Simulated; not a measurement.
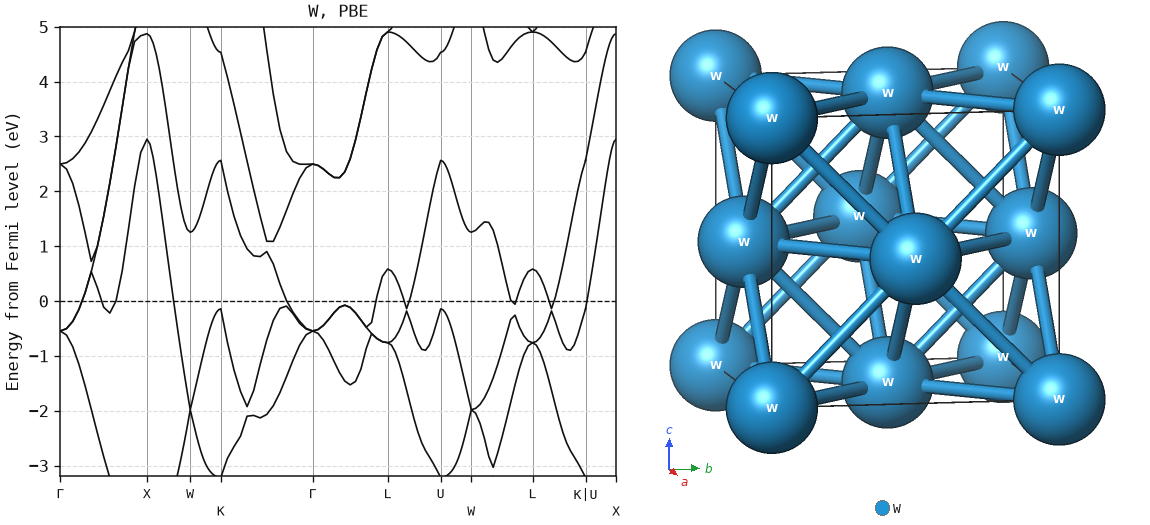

Band structure, beside the structure. Energies are counted from the Fermi level.

System: fcc W, space group Fm-3m, 1 atom in the primitive cell.

```
W
1.0
     0.00000    2.03000    2.03000
     2.03000    0.00000    2.03000
     2.03000    2.03000    0.00000
W
1
Direct
  0.00000 0.00000 0.00000
```

Computed with an electronic-structure code: PBE, built-in PAW, no spin polarisation, no spin-orbit coupling, 11×11×11 k mesh, 420 eV cutoff, Fermi-Dirac smearing of 0.05 eV.

Metal, semiconductor or insulator?

A metal: bands cross the Fermi level along this path.

Spin-orbit coupling is left out, which matters for W. The cell is at −5 GPa in this functional. This isn't the form of W at room conditions, which is bcc. Bands are joined in order of energy, so crossings between the computed points show as kinks or gaps.

Run time: the PBE band structure behind this took 0.82 s of wall time on 2 threads of AMD EPYC 7B13 (Zen 3), with a peak memory of 0.32 GiB. The host was shared, so the time is rough. The program was a development build.
